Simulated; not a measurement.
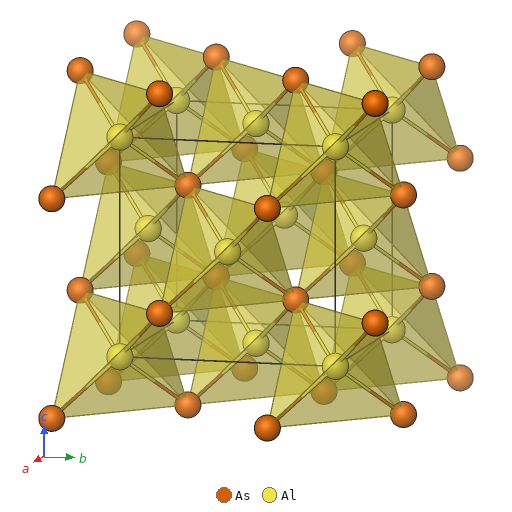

System: AlAs, space group F-43m (No. 216). The picture shows the conventional cell.

Structure:
```
CELL_PARAMETERS angstrom
0.00000 2.83040 2.83040
2.83040 0.00000 2.83040
2.83040 2.83040 0.00000
ATOMIC_POSITIONS crystal
As 0.75000 0.75000 0.75000
Al 0.00000 0.00000 0.00000
```

Computed with an electronic-structure code: plane-wave DFT, no spin polarisation; energies at scaled volumes of the given cell, shape and fractions fixed, counted from the fit's minimum, third-order Birch-Murnaghan fit. Level: wPBEh.

k mesh 4×4×4; occupations Fermi–Dirac; smearing width 0.05 eV; potentials built-in PAW; wave cutoff 420 eV; density cutoff 1680 eV.

Describe the result: the energy and pressure against volume. The volume takes the values 21.31, 21.77, 22.22, 22.67, 23.13, 23.58, 24.04 Å³/atom.

A third-order Birch–Murnaghan fit gives V0 = 23.13 Å³/atom, B0 = 75.1 GPa and B′ = 4.2. The energy is 38.48 meV/atom at volume 21.31 Å³/atom and 7.74 meV/atom at 24.04 Å³/atom; the lowest computed point is at volume 23.13 Å³/atom (0.01 meV/atom), and no other minimum shows. The pressure falls from 7.27 GPa at volume 21.31 Å³/atom to −2.66 GPa at 24.04 Å³/atom, and changes sign near 23.13 Å³/atom.

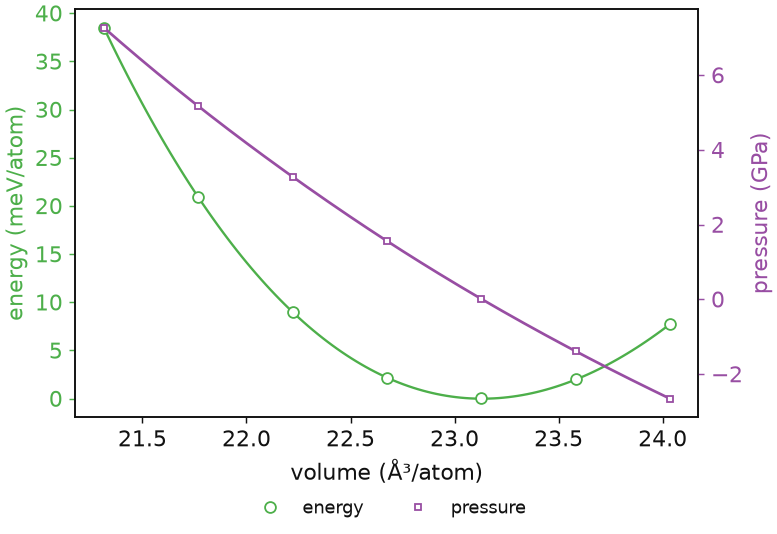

Note: coarse k mesh.

Run time: a run of the wPBEh equation of state behind this (2 atoms in its input) needed 41 s on 2 threads of Arm Neoverse V2. The host was shared with other jobs. The program was a development build.
